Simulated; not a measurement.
Al$_{7}$In$_{8}$Sb$_{16}$ (cell charge −1, with a compensating background) (cell with a defect)

Input file:

```
crystal:
  lattice:
    - [-9.076637343, 0.0, 6.4307108725]
    - [0.0, 9.076637343, -6.4307108725]
    - [0.0, -9.076637343, -6.4307108725]
  atoms:
    - { symbol: Al, position: [0.0003524329, -0.0054508304, 0.9972477777] }
    - { symbol: Al, position: [0.0002612891, 0.4975932105, 0.4944227974] }
    - { symbol: Al, position: [0.0004134218, 0.7503583839, 0.2500759184] }
    - { symbol: Al, position: [0.5032560019, 0.505857363, 0.005627722] }
    - { symbol: Al, position: [0.5004036619, 0.7503449314, 0.7500774194] }
    - { symbol: Al, position: [0.5002864412, 0.2502686512, 0.2499794449] }
    - { symbol: Al, position: [0.4973700881, 0.0029309354, 0.5025910174] }
    - { symbol: In, position: [0.2506973565, 0.7377008207, -0.0032734118] }
    - { symbol: In, position: [0.2507635611, 0.4970843093, 0.2376612712] }
    - { symbol: In, position: [0.2411055197, 0.0034840603, 0.7536210409] }
    - { symbol: In, position: [0.2409384777, 0.2539044636, 0.5032983498] }
    - { symbol: In, position: [0.7597902976, 0.013318742, 0.2626510821] }
    - { symbol: In, position: [0.7501152423, 0.2467093656, -0.0129025882] }
    - { symbol: In, position: [0.7597867992, 0.7629705465, 0.5129725911] }
    - { symbol: In, position: [0.7499436755, 0.4872822909, 0.7463502163] }
    - { symbol: Sb, position: [0.0003168964, 0.7518929768, 0.0059770586] }
    - { symbol: Sb, position: [0.0003907672, 0.5063186668, 0.251779774] }
    - { symbol: Sb, position: [0.0005321061, 0.0345247095, 0.7704223471], spin: 0.5 }
    - { symbol: Sb, position: [0.0003328043, 0.2706983847, 0.534325433], spin: 0.5 }
    - { symbol: Sb, position: [0.4978933095, 0.0062066323, 0.257900551] }
    - { symbol: Sb, position: [0.502880075, 0.2606452736, 0.0083653799] }
    - { symbol: Sb, position: [0.4980044758, 0.7583268195, 0.5060319872] }
    - { symbol: Sb, position: [0.5027946209, 0.5086486245, 0.7604010229] }
    - { symbol: Sb, position: [0.2483208632, 0.7423089779, 0.7395919972] }
    - { symbol: Sb, position: [0.2365862996, 0.4661542793, 0.9661043451], spin: 0.5 }
    - { symbol: Sb, position: [0.2460906974, 0.9943505194, 0.4940726854] }
    - { symbol: Sb, position: [0.2482578712, 0.2398498527, 0.2420919006] }
    - { symbol: Sb, position: [0.7524595413, 0.9919633197, 0.9941524269] }
    - { symbol: Sb, position: [0.7641097921, 0.229853894, 0.729576168], spin: 0.5 }
    - { symbol: Sb, position: [0.7546633993, 0.7486147967, 0.2482879721] }
    - { symbol: Sb, position: [0.7522891842, 0.4943929351, 0.491594088] }
  host:
    lattice:
      - [4.5383186715, 0.0, 0.0]
      - [0.0, 4.5383186715, 0.0]
      - [0.0, 0.0, 6.4307108725]
    atoms:
      - { symbol: Al, position: [0.0, 0.0, 0.0] }
      - { symbol: In, position: [0.5, 0.5, 0.5] }
      - { symbol: Sb, position: [0.0, 0.5, 0.2323865338] }
      - { symbol: Sb, position: [0.5, 0.0, 0.7676134662] }
total_charge: -1
basis:
  ecutwfc: 420
  xc_grid: 2
kpoints:
  mp_grid: { grid: [2, 2, 2], shift: [0.5, 0.5, 0.5] }
hamiltonian:
  xc: pbe
scf:
  occupations: { method: gaussian, width: 0.02 }
output:
  forces: true
  stress: false
  eigenvalues: true
  populations: true
  charged_corrections:
    defect_position: [0.0, 0.25, 0.75]
    epsilon: [[18.0148, 0.0, 0.0], [0.0, 18.0148, 0.0], [0.0, 0.0, 16.9512]]
  write_density: true
  write_potential: true
  elf: true
  volumetric_format: npy
magnetization:
  spin_polarized: true
relax:
  adjacent_minimum: "off"
  f_tol: 0.025
  max_steps: 45
```

Command:

```sh
dft run input.yaml --threads 4 --pin off --max-ram 10240MiB --backend cpu --events-out ev --progress --plain --runs-dir out
```

Spin-polarised.

Theory: DFT PBE, scalar-relativistic, plane waves, PAW.

**What will maps of the valence pseudo-density and electron localisation function show?**

Al–Sb (2.72 Å): ρ is about 0.38 e/Å³ halfway; the ELF peaks at about 0.90 between the atoms.
In–Sb (2.87 Å): the density is about 0.33 e/Å³ at the midpoint; the ELF peaks at about 0.70 between the atoms.

**Metal or insulator at this level of theory?**

It has no gap at the Fermi level at this level of theory.

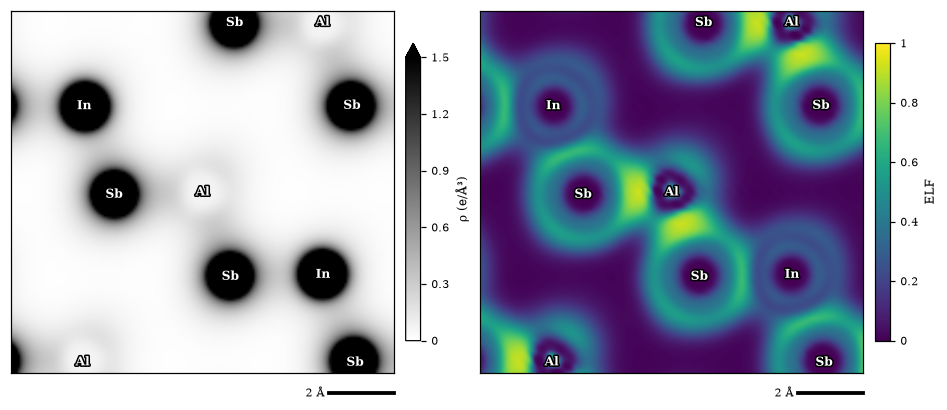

Computed valence pseudo-density and electron localisation function on the (010) plane of the calculation cell, in this order. 

Core electrons are frozen (PAW), and the valence fields are smoothed inside the atomic spheres.

The PBE relaxation behind this (31 atoms in its input) took 3.8 min (wall time) on 4 threads of Intel Xeon Platinum 8259CL (Skylake/Cascade Lake), with a peak memory of 4.6 GiB. The machine was shared, so the time is rough. The program was a development build.
